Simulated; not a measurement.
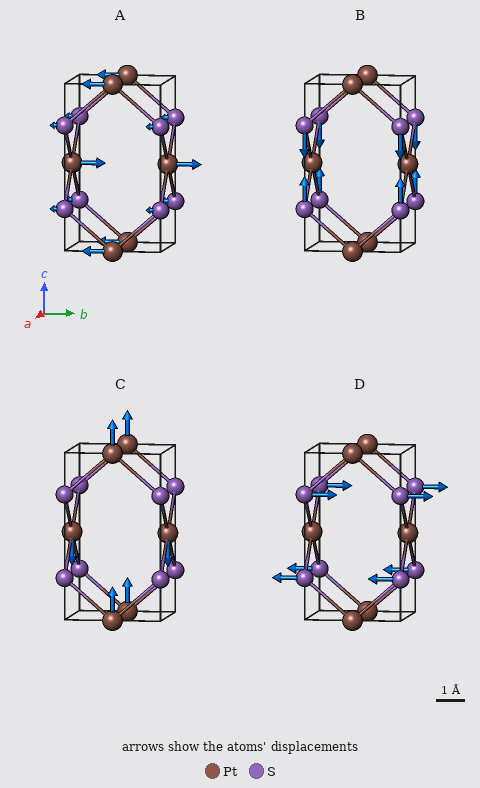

Four optical modes of a crystal of PtS at the zone centre, in no order (one member of each degenerate set). Displacements are drawn as blue arrows; their common scale and sign are arbitrary. The picture is a ball-and-stick view of the cell of the calculation, seen from a free direction.

Method: DFT PBE, scalar-relativistic, plane waves, PAW. (plane-wave cutoff 420 eV; k-point mesh 10 × 10 × 6; occupations fixed; no spin polarisation)

Frequencies are those without the non-analytic (LO–TO) term.

**Order them from the lowest to the highest frequency (imaginary ones first).**

A (105 cm⁻¹), C (160 cm⁻¹), D (306 cm⁻¹), B (454 cm⁻¹). A, E_u: All motion is along b; it mainly bends the Pt–S bonds; the kinetic energy is shared as Pt 98 %, S 2 %. C, B₂u: The S atoms stay at rest; all motion is along c; atoms of one kind move against one another, with no net shift of their sublattice. D, E_g: The Pt atoms stay at rest; all motion is along b; atoms of one kind move against one another, with no net shift of their sublattice; it stretches short Pt–S bonds (2.34 Å). B, B₁g: The Pt atoms stay at rest; all motion is along c; atoms of one kind move against one another, with no net shift of their sublattice.

Cost: a run of the PBE phonon calculation behind this took 22 min (wall time) on one thread of Arm Neoverse V2, with a peak memory of 2.1 GiB. Command: `dft run input.yaml --threads 1 --pin off --max-ram 2560MiB --backend cpu --events-out ev --progress --plain --runs-dir out`. The host was shared, so the time is rough. The program was a development build.
